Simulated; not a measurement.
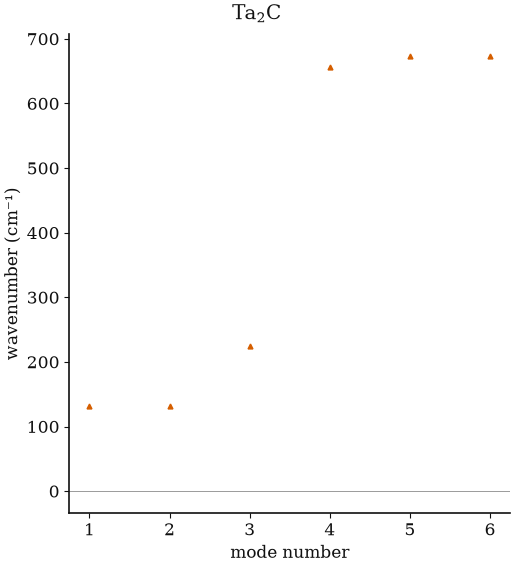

Plotted: zone-centre optical phonon frequencies (the three acoustic modes are left out) for Ta₂C, space group P-3m1 (No. 164).

Starting cell:
```
CELL_PARAMETERS angstrom
3.08483 0.00000 0.00000
-1.54242 2.67154 0.00000
0.00000 0.00000 4.90321
ATOMIC_POSITIONS crystal
Ta 0.33333 0.66667 0.25454
Ta 0.66667 0.33333 0.74546
C 0.00000 0.00000 0.00000
```

Method: harmonic phonon frequencies at the zone centre with atoms at rest in the given cell, without the long-range term of polar modes, the three translations left out, imaginary frequencies are negative; plane waves with PAW datasets, Γ-centred k mesh. Level: PBE, no spin polarisation.

- wave cutoff: 420 eV
- k mesh: 18×18×8
- occupations: Fermi–Dirac
- smearing width: 0.15 eV
- pressure: 10 GPa
- phonon method: linear response

This calculation gives: highest mode 673.2 cm⁻¹ and lowest optical mode 131.6 cm⁻¹.

Now the cell is expanded by 2.5 % in volume, to 13.81 Å³/atom, with shape and atoms relaxed (pressure 3 GPa against 10). Predict the effect.

The highest mode falls from 673.2 to 653.6 cm⁻¹ (−2.9 %) and the lowest optical mode falls from 131.6 to 126.5 cm⁻¹ (−3.9 %). The shift of the highest mode amounts to a Grüneisen parameter of 1.19.

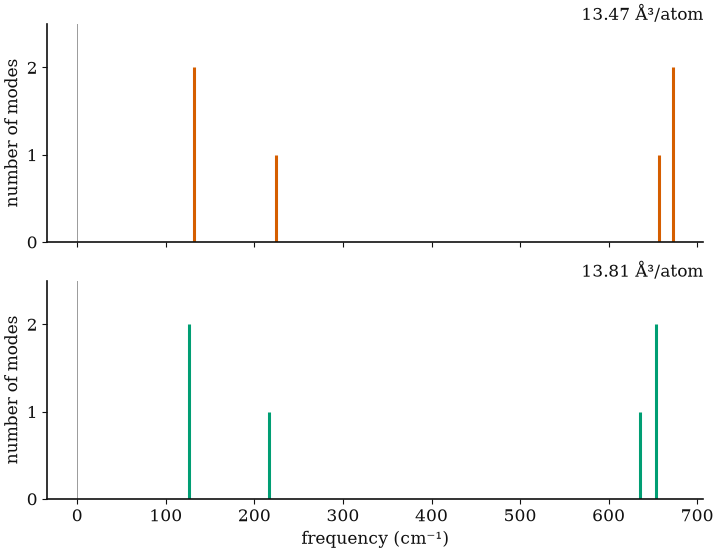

The two results together.

For both, limits of the calculation: metal sensitive to the k mesh.

Time and hardware: of two timed runs behind this (PBE phonon), the shorter took 3.7 min of wall time and the longer 3.9 min, on one thread of Intel Xeon Platinum 8488C (Sapphire Rapids). Launch command: `dft run input.yaml --threads 1 --pin off --max-ram 3072MiB --backend cpu --events-out ev --progress --plain --runs-dir out`. The hosts were shared, so the times are rough. The program was a development build.
